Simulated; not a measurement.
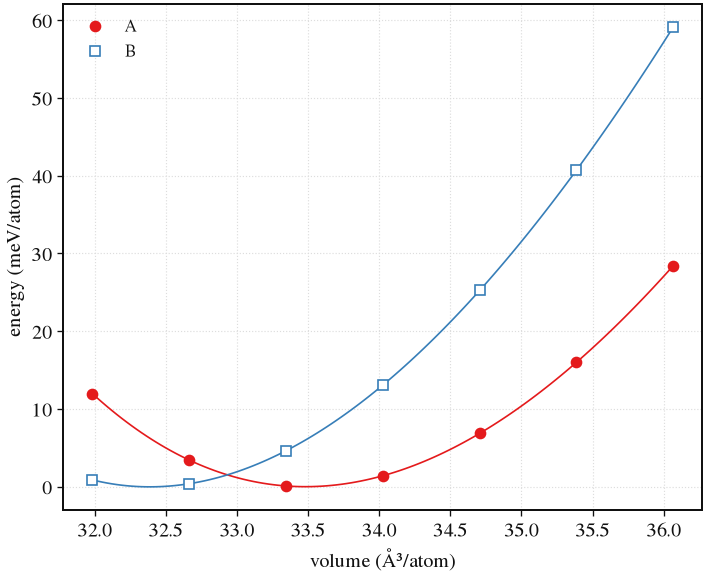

The figure compares two calculations of the energy against volume, each curve from its own zero. The first is for Bi, space group C2/m (No. 12).

The cell holds 2 atoms.

Calculation: all-electron LAPW DFT, no spin polarisation; energies at scaled volumes of the given cell, shape and fractions fixed, counted from the fit's minimum, third-order Birch-Murnaghan fit. Level: r2SCAN.

- k mesh: 6×6×9
- occupations: Fermi–Dirac
- smearing width: 0.05 eV
- potentials: all electron LAPW, scalar relativistic
- program settings: basis error eV/atom 0.001

In the second, the level changes from r2SCAN to PBEsol.

Which of A and B is the second calculation, and what did the change do?

Answer. B. The equilibrium volume falls from 33.48 to 32.39 Å³/atom (−3.3 %) and the bulk modulus rises from 52.5 to 55.6 GPa (+5.9 %).

For both, limits of the calculation: spin-orbit coupling left out, heavy elements; the atomic fractions, and in a volume scan the shape, are frozen while scaling, which makes layered, chain and framework solids too stiff.

V0 and the bulk modulus come from third-order Birch–Murnaghan fits.

Wall-clock times with 2 atoms in the input: PBEsol equation of state, 3.9 min; r2SCAN equation of state, 5.4 min. They ran on one thread of Intel Xeon at 2.7 GHz. Each time covers all that its run computed. The hosts were shared, so the times are rough. The program was a development build.
